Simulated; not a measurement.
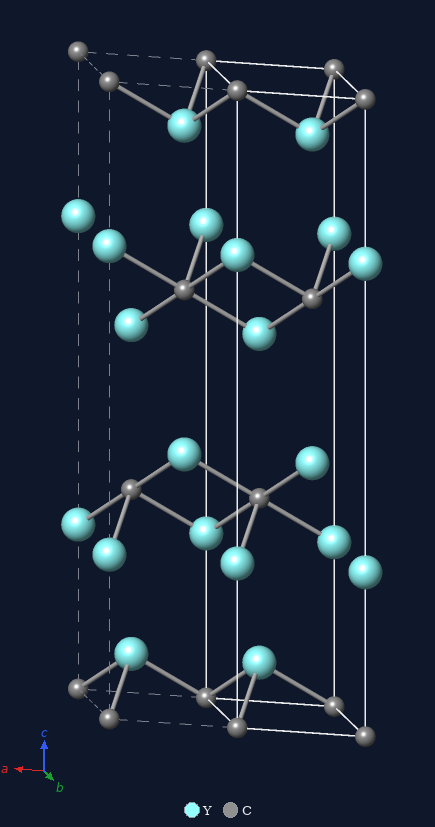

Shown here is a ball-and-stick view of the crystal, taken from a general direction. The drawing covers 2×1×1 cells, and the solid lines enclose one conventional unit cell. Cell: a = 3.625 Å, b = 3.625 Å, c = 17.784 Å, α = 90.00°, β = 90.00°, γ = 120.00°.

Give a description of the structure.

The structure is one of Y₂C. The symmetry is that of R-3m (No. 166), on a rhombohedral (trigonal R) lattice. It has 9 atoms to the cell (6 Y, 3 C). Y sits among three C in a trigonal pyramidal arrangement at about 2.5 Å. C is coordinated by six Y in an octahedral arrangement at about 2.5 Å. The contacts within bonding distance build Y2C layers parallel to (001).

The initial geometry was a structure as deposited in the Crystallography Open Database. The cell was then strained or its atoms displaced on purpose. The program was used for an electronic-structure calculation on it.

The run behind this (3 atoms in its input) needed 81 s on one thread of Arm Neoverse V2, with a peak memory of 0.68 GiB. The host was shared, so the time is rough. The program was a development build.
